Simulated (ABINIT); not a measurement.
Optical-spectrum calculation, with input and output: CdSe (part 2 of 2)

Continued. System: CdSe (P6₃mc, 4 atoms in the cell). Method: Kohn-Sham DFT of a periodic cell, PBE, PseudoDojo NC SR PBE v0.4.1 standard, no spin polarisation (ABINIT 10.8.3); cutoff 1278.94 eV, 8×8×4 k-mesh, fixed occupations. The structure derives from an entry of the Crystallography Open Database.

Geometry of the input (Å; fractional positions):
```
4.3000  0.0000  0.0000
-2.1500  3.7239  0.0000
0.0000  0.0000  7.0200
Cd 0.6667  0.3333  0.5000
Cd 0.3333  0.6667  0.0000
Se 0.6667  0.3333  0.8850
Se 0.3333  0.6667  0.3850
```

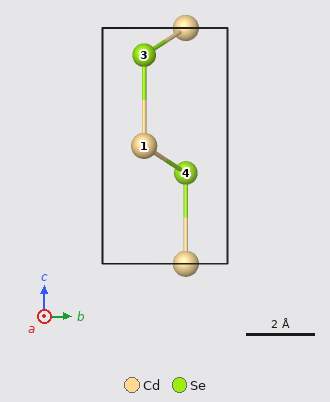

Figure 1. The structure as given in the input (ball-and-stick view of the cell of the calculation, along the a axis; atoms are numbered from 1 in the order of the input).

### Output, continued
```
--- !ResultsGS
iteration_state: {dtset: 1, }
comment   : Summary of ground state results
lattice_vectors:
- [  8.1258223,   0.0000000,   0.0000000, ]
- [ -4.0629112,   7.0371686,   0.0000000, ]
- [  0.0000000,   0.0000000,  13.2658774, ]
lattice_lengths: [   8.12582,    8.12582,   13.26588, ]
lattice_angles: [ 90.000,  90.000, 120.000, ] # degrees, (23, 13, 12)
lattice_volume:   7.5857977E+02
convergence: {deltae: -6.935E-12, res2:  9.855E-13, residm:  4.063E-09, diffor: null, }
etotal    :  -5.93229278E+02
entropy   :   0.00000000E+00
fermie    :   1.45567392E-01
cartesian_stress_tensor: # hartree/bohr^3
- [ -1.16480174E-04,   0.00000000E+00,   0.00000000E+00, ]
- [  0.00000000E+00,  -1.16480175E-04,   0.00000000E+00, ]
- [  0.00000000E+00,   0.00000000E+00,  -4.70878388E-05, ]
pressure_GPa:   2.7464E+00
xred      :
- [  6.6667E-01,   3.3333E-01,   5.0000E-01, Cd]
- [  3.3333E-01,   6.6667E-01,   0.0000E+00, Cd]
- [  6.6667E-01,   3.3333E-01,   8.8500E-01, Se]
- [  3.3333E-01,   6.6667E-01,   3.8500E-01, Se]
cartesian_forces: # hartree/bohr
- [ -0.00000000E+00,  -3.06105525E-28,   5.52855075E-03, ]
- [ -0.00000000E+00,  -3.06105525E-28,   5.52855075E-03, ]
- [ -2.12076128E-27,  -9.18316574E-28,  -5.52855075E-03, ]
- [  2.12076128E-27,   1.53052762E-27,  -5.52855075E-03, ]
force_length_stats: {min:   5.52855075E-03, max:   5.52855075E-03, mean:   5.52855075E-03, }
...

 Integrated electronic density in atomic spheres:
 ------------------------------------------------
 Atom  Sphere_radius  Integrated_density
    1        2.00000         17.17446987
    2        2.00000         17.17446987
    3        2.00000         13.25407106
    4        2.00000         13.25407106
================================================================================

 ----iterations are completed or convergence reached----

 Mean square residual over all n,k,spin=   56.436E-13; max=  40.633E-10
 reduced coordinates (array xred) for    4 atoms
       0.666666666667      0.333333333333      0.500000000000
       0.333333333333      0.666666666667      0.000000000000
       0.666666666667      0.333333333333      0.885000000000
       0.333333333333      0.666666666667      0.385000000000
 rms dE/dt=  4.2343E-02; max dE/dt=  7.3356E-02; dE/dt below (all hartree)
    1       0.000000000000      0.000000000000     -0.073326191542
    2       0.000000000000      0.000000000000     -0.073326191542
    3       0.000000000000      0.000000000000      0.073355961394
    4      -0.000000000000      0.000000000000      0.073355961394

 cartesian coordinates (angstrom) at end:
    1      2.15000000000000     1.24130307878000     3.51000000000000
    2      0.00000000000000     2.48260615756000     0.00000000000000
    3      2.15000000000000     1.24130307878000     6.21270000000000
    4      0.00000000000000     2.48260615756000     2.70270000000000

 cartesian forces (hartree/bohr) at end:
    1     -0.00000000000000    -0.00000000000000     0.00552855074979
    2     -0.00000000000000    -0.00000000000000     0.00552855074979
    3     -0.00000000000000    -0.00000000000000    -0.00552855074979
    4      0.00000000000000     0.00000000000000    -0.00552855074979
 frms,max,avg= 3.1919103E-03 5.5285507E-03   0.000E+00  0.000E+00 -1.122E-06 h/b

 cartesian forces (eV/Angstrom) at end:
    1     -0.00000000000000    -0.00000000000000     0.28428950989455
    2     -0.00000000000000    -0.00000000000000     0.28428950989455
    3     -0.00000000000000    -0.00000000000000    -0.28428950989455
    4      0.00000000000000     0.00000000000000    -0.28428950989455
 frms,max,avg= 1.6413463E-01 2.8428951E-01   0.000E+00  0.000E+00 -5.770E-05 e/A
 length scales=  8.125822341403  8.125822341403 13.265877403873 bohr
              =  4.300000000000  4.300000000000  7.020000000000 angstroms
 Fermi (or HOMO) energy (hartree) =   0.14557   Average Vxc (hartree)=  -0.34322
 Eigenvalues (hartree) for nkpt=  20  k points:
 kpt#   1, nband= 36, wtk=  0.00781, kpt=  0.0000  0.0000  0.1250 (reduced coord)
  -3.58981   -3.58981   -2.15891   -2.15890   -2.15881   -2.15881   -2.15881   -2.15881
  -1.56979   -1.56979   -1.56979   -1.56979   -1.56921   -1.56921   -1.56921   -1.56921
  -1.56915   -1.56915   -0.31564   -0.30318   -0.14457   -0.14457   -0.14268   -0.14268
  -0.14198   -0.13138   -0.13138   -0.12919   -0.12919   -0.12074   -0.00385    0.12129
   0.12129    0.12932    0.14557    0.14557
 prteigrs : prtvol=0 or 1, do not print more k-points.

--- !EnergyTerms
iteration_state     : {dtset: 1, }
comment             : Components of total free energy in Hartree
kinetic             :  2.79789340172831E+02
hartree             :  2.01999207626339E+02
xc                  : -9.69200279117540E+01
Ewald energy        : -3.05864710013337E+02
psp_core            :  1.00035506210473E+01
local_psp           : -5.84594942581974E+02
non_local_psp       : -9.76416961041392E+01
total_energy        : -5.93229278190987E+02
total_energy_eV     : -1.61425910212795E+04
band_energy         : -7.46868073381997E+01
...

 Cartesian components of stress tensor (hartree/bohr^3)
  sigma(1 1)= -1.16480174E-04  sigma(3 2)=  0.00000000E+00
  sigma(2 2)= -1.16480175E-04  sigma(3 1)=  0.00000000E+00
  sigma(3 3)= -4.70878388E-05  sigma(2 1)=  0.00000000E+00

-Cartesian components of stress tensor (GPa)         [Pressure=  2.7464E+00 GPa]
- sigma(1 1)= -3.42696505E+00  sigma(3 2)=  0.00000000E+00
- sigma(2 2)= -3.42696506E+00  sigma(3 1)=  0.00000000E+00
- sigma(3 3)= -1.38537205E+00  sigma(2 1)=  0.00000000E+00

================================================================================
== DATASET  2 ==================================================================

--- !DatasetInfo
iteration_state: {dtset: 2, }
dimensions: {natom: 4, nkpt: 20, mband: 48, nsppol: 1, nspinor: 1, nspden: 1, mpw: 11747, }
cutoff_energies: {ecut:  47.0, pawecutdg:  -1.0, }
electrons: {nelect:   7.20000000E+01, charge:   0.00000000E+00, occopt:   1.00000000E+00, tsmear:   1.00000000E-02, }
meta: {optdriver: 0, ionmov: 0, optcell: 0, iscf: -2, paral_kgb: 0, }
...

 mkfilename : getden/=0, take file _DEN from output of DATASET   1.

 Exchange-correlation functional for the present dataset will be:
  GGA: Perdew-Burke-Ernzerhof functional - ixc=11
  J.P.Perdew, K.Burke, M.Ernzerhof, PRL 77, 3865 (1996)

 Real(R)+Recip(G) space primitive vectors, cartesian coordinates (Bohr,Bohr^-1):
 R(1)=  8.1258223  0.0000000  0.0000000  G(1)=  0.1230645  0.0710513  0.0000000
 R(2)= -4.0629112  7.0371686  0.0000000  G(2)=  0.0000000  0.1421026  0.0000000
 R(3)=  0.0000000  0.0000000 13.2658774  G(3)=  0.0000000  0.0000000  0.0753814
 Unit cell volume ucvol=  7.5857977E+02 bohr^3
 Angles (23,13,12)=  9.00000000E+01  9.00000000E+01  1.20000000E+02 degrees

 getcut: wavevector=  0.0000  0.0000  0.0000  ngfft=  54  54  90
         ecut(hartree)=     47.000   => boxcut(ratio)=   2.15383
--------------------------------------------------------------------------------

================================================================================
 Non-SCF case, kpt    1 (  0.00000  0.00000  0.12500), residuals and eigenvalues=
  2.98E-13  6.26E-13  3.11E-13  6.18E-13  3.89E-13  3.20E-13  6.42E-13  2.66E-13
  5.30E-13  5.08E-13  2.69E-13  5.49E-13  5.78E-13  5.07E-13  3.24E-13  7.41E-13
  5.01E-13  3.22E-13  2.82E-13  2.11E-13  6.06E-13  2.23E-13  7.96E-13  8.52E-13
  3.02E-13  2.13E-13  5.72E-13  9.91E-13  2.72E-13  4.14E-13  7.58E-13  4.69E-13
  8.70E-13  1.28E-13  3.27E-13  6.01E-13  1.46E-13  1.67E-13  5.35E-13  1.00E-12
  3.20E-13  6.09E-13  7.01E-13  9.54E-13  1.10E-08  3.62E-08  5.52E-07  2.77E-03
 -3.5898E+00 -3.5898E+00 -2.1589E+00 -2.1589E+00 -2.1588E+00 -2.1588E+00
 -2.1588E+00 -2.1588E+00 -1.5698E+00 -1.5698E+00 -1.5698E+00 -1.5698E+00
 -1.5692E+00 -1.5692E+00 -1.5692E+00 -1.5692E+00 -1.5691E+00 -1.5691E+00
 -3.1564E-01 -3.0318E-01 -1.4457E-01 -1.4457E-01 -1.4268E-01 -1.4268E-01
 -1.4198E-01 -1.3138E-01 -1.3138E-01 -1.2919E-01 -1.2919E-01 -1.2074E-01
 -3.8478E-03  1.2129E-01  1.2129E-01  1.2932E-01  1.4557E-01  1.4557E-01
  1.8846E-01  2.2573E-01  3.6393E-01  3.6393E-01  3.6685E-01  4.0118E-01
  4.0118E-01  4.2220E-01  4.9289E-01  4.9826E-01  4.9826E-01  5.4827E-01
 prteigrs : prtvol=0 or 1, do not print more k-points.

--- !ResultsGS
iteration_state: {dtset: 2, }
comment   : Summary of ground state results
lattice_vectors:
- [  8.1258223,   0.0000000,   0.0000000, ]
- [ -4.0629112,   7.0371686,   0.0000000, ]
- [  0.0000000,   0.0000000,  13.2658774, ]
lattice_lengths: [   8.12582,    8.12582,   13.26588, ]
lattice_angles: [ 90.000,  90.000, 120.000, ] # degrees, (23, 13, 12)
lattice_volume:   7.5857977E+02
convergence: {deltae:  0.000E+00, res2:  0.000E+00, residm:  1.000E-12, diffor:  0.000E+00, }
etotal    :  -5.93229278E+02
entropy   :   0.00000000E+00
fermie    :   1.45567392E-01
cartesian_stress_tensor: null
pressure_GPa: null
xred      :
- [  6.6667E-01,   3.3333E-01,   5.0000E-01, Cd]
- [  3.3333E-01,   6.6667E-01,   0.0000E+00, Cd]
- [  6.6667E-01,   3.3333E-01,   8.8500E-01, Se]
- [  3.3333E-01,   6.6667E-01,   3.8500E-01, Se]
cartesian_forces: null
force_length_stats: {min: null, max: null, mean: null, }
...

 Integrated electronic density in atomic spheres:
 ------------------------------------------------
 Atom  Sphere_radius  Integrated_density
    1        2.00000         17.17446987
    2        2.00000         17.17446987
    3        2.00000         13.25407106
    4        2.00000         13.25407106
================================================================================

 ----iterations are completed or convergence reached----

 Mean square residual over all n,k,spin=   56.188E-14; max=  99.996E-14
 reduced coordinates (array xred) for    4 atoms
       0.666666666667      0.333333333333      0.500000000000
       0.333333333333      0.666666666667      0.000000000000
       0.666666666667      0.333333333333      0.885000000000
       0.333333333333      0.666666666667      0.385000000000

 cartesian coordinates (angstrom) at end:
    1      2.15000000000000     1.24130307878000     3.51000000000000
    2      0.00000000000000     2.48260615756000     0.00000000000000
    3      2.15000000000000     1.24130307878000     6.21270000000000
    4      0.00000000000000     2.48260615756000     2.70270000000000
 length scales=  8.125822341403  8.125822341403 13.265877403873 bohr
              =  4.300000000000  4.300000000000  7.020000000000 angstroms
 Eigenvalues (hartree) for nkpt=  20  k points:
 kpt#   1, nband= 48, wtk=  0.00781, kpt=  0.0000  0.0000  0.1250 (reduced coord)
  -3.58981   -3.58981   -2.15891   -2.15890   -2.15881   -2.15881   -2.15881   -2.15881
  -1.56979   -1.56979   -1.56979   -1.56979   -1.56921   -1.56921   -1.56921   -1.56921
  -1.56915   -1.56915   -0.31564   -0.30318   -0.14457   -0.14457   -0.14268   -0.14268
  -0.14198   -0.13138   -0.13138   -0.12919   -0.12919   -0.12074   -0.00385    0.12129
   0.12129    0.12932    0.14557    0.14557    0.18846    0.22573    0.36393    0.36393
   0.36685    0.40118    0.40118    0.42220    0.49289    0.49826    0.49826    0.54827
 prteigrs : prtvol=0 or 1, do not print more k-points.

================================================================================
== DATASET  3 ==================================================================

--- !DatasetInfo
iteration_state: {dtset: 3, }
dimensions: {natom: 4, nkpt: 20, mband: 44, nsppol: 1, nspinor: 1, nspden: 1, mpw: 11747, }
cutoff_energies: {ecut:  47.0, pawecutdg:  -1.0, }
electrons: {nelect:   7.20000000E+01, charge:   0.00000000E+00, occopt:   1.00000000E+00, tsmear:   1.00000000E-02, }
meta: {optdriver: 8, wfk_task: 7, }
...

 mkfilename : getwfk/=0, take file _WFK from output of DATASET   2.

 Exchange-correlation functional for the present dataset will be:
  GGA: Perdew-Burke-Ernzerhof functional - ixc=11
  J.P.Perdew, K.Burke, M.Ernzerhof, PRL 77, 3865 (1996)

--------------------------------------------------------------------------------

 Computation of velocity matrix elements (DDK)

 Parameters extracted from the Abinit header:
    ecut:     47.0
    nkpt:    256
    mband:   48
    nsppol:  1
    nspinor: 1
    useylm:  0
    inclvkb: 2
    bmin: 1, bmax: 48
    Computing diagonal and off-diagonal matrix elements
    Between band index bmin: 1, bmax: 48

== END DATASET(S) ==============================================================
================================================================================

 -outvars: echo values of variables after computation  --------
            acell      8.1258223414E+00  8.1258223414E+00  1.3265877404E+01 Bohr
           etotal1    -5.9322927819E+02
           etotal3     0.0000000000E+00
            fcart1    -0.0000000000E+00 -3.0610552465E-28  5.5285507498E-03
                      -0.0000000000E+00 -3.0610552465E-28  5.5285507498E-03
                      -2.1207612847E-27 -9.1831657395E-28 -5.5285507498E-03
                       2.1207612847E-27  1.5305276232E-27 -5.5285507498E-03
            fcart3     0.0000000000E+00  0.0000000000E+00  0.0000000000E+00
                       0.0000000000E+00  0.0000000000E+00  0.0000000000E+00
                       0.0000000000E+00  0.0000000000E+00  0.0000000000E+00
                       0.0000000000E+00  0.0000000000E+00  0.0000000000E+00
            rprim      1.0000000000E+00  0.0000000000E+00  0.0000000000E+00
                      -5.0000000000E-01  8.6602540380E-01  0.0000000000E+00
                       0.0000000000E+00  0.0000000000E+00  1.0000000000E+00
           strten1    -1.1648017439E-04 -1.1648017486E-04 -4.7087838764E-05
                       0.0000000000E+00  0.0000000000E+00  0.0000000000E+00
           strten3     0.0000000000E+00  0.0000000000E+00  0.0000000000E+00
                       0.0000000000E+00  0.0000000000E+00  0.0000000000E+00
           xangst      2.1500000000E+00  1.2413030788E+00  3.5100000000E+00
                       7.7101942769E-17  2.4826061576E+00  0.0000000000E+00
                       2.1500000000E+00  1.2413030788E+00  6.2127000000E+00
                       7.7101942769E-17  2.4826061576E+00  2.7027000000E+00
             xred      6.6666666667E-01  3.3333333333E-01  5.0000000000E-01
                       3.3333333333E-01  6.6666666667E-01  0.0000000000E+00
                       6.6666666667E-01  3.3333333333E-01  8.8500000000E-01
                       3.3333333333E-01  6.6666666667E-01  3.8500000000E-01
 Calculation completed.
```

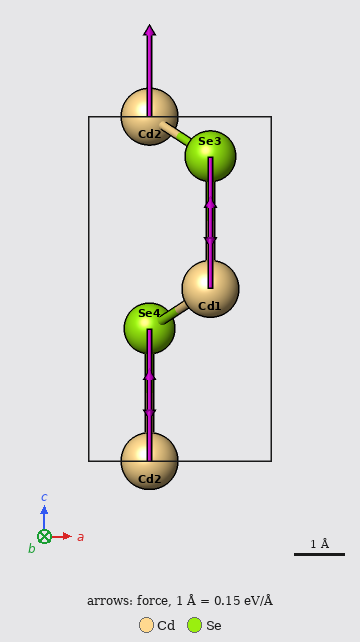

Figure 2. Forces on the atoms as pink arrows (ball-and-stick view of the cell of the calculation, along the b axis; atoms are numbered from 1 in the order of the input). The largest act on Cd1, Cd2 (0.28 eV/Å); Se3, Se4 (0.28 eV/Å). The geometry is not a stationary point of this energy.

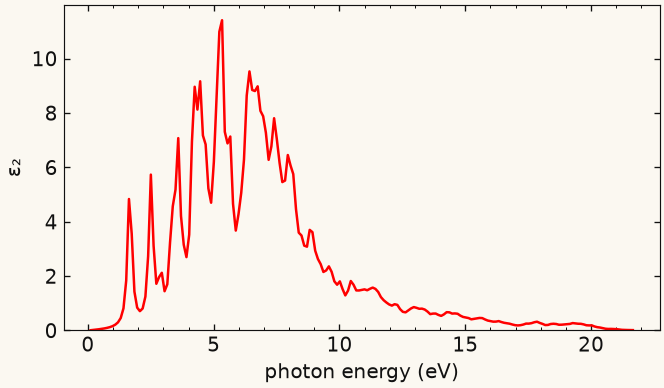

Figure 3. Imaginary part of the dielectric function (first component that the program prints). The highest peak, 11.4, lies at 5.33 eV.

### Key numbers

| quantity | value |
| --- | --- |
| outcome | converged |
| space group (tolerance 0.01 Å) | P6₃mc (186) |
| electrons treated | 72 |
| free energy | −16142.5910 eV |
| Fermi energy | 3.961 eV |
| pressure | 2.75 GPa |
| largest force (length of the vector) | 0.284 eV/Å |
| wall time | 6.2 min (CPU time 24 min) |
| peak memory | 3 GiB |

Also noted for this run: Slow version without MPI-IO support. Processors send data to master. Points of doubt noted for this run: second order with scissor.

Hardware: 4 MPI ranks of Arm Neoverse V1. The host was shared with other jobs.
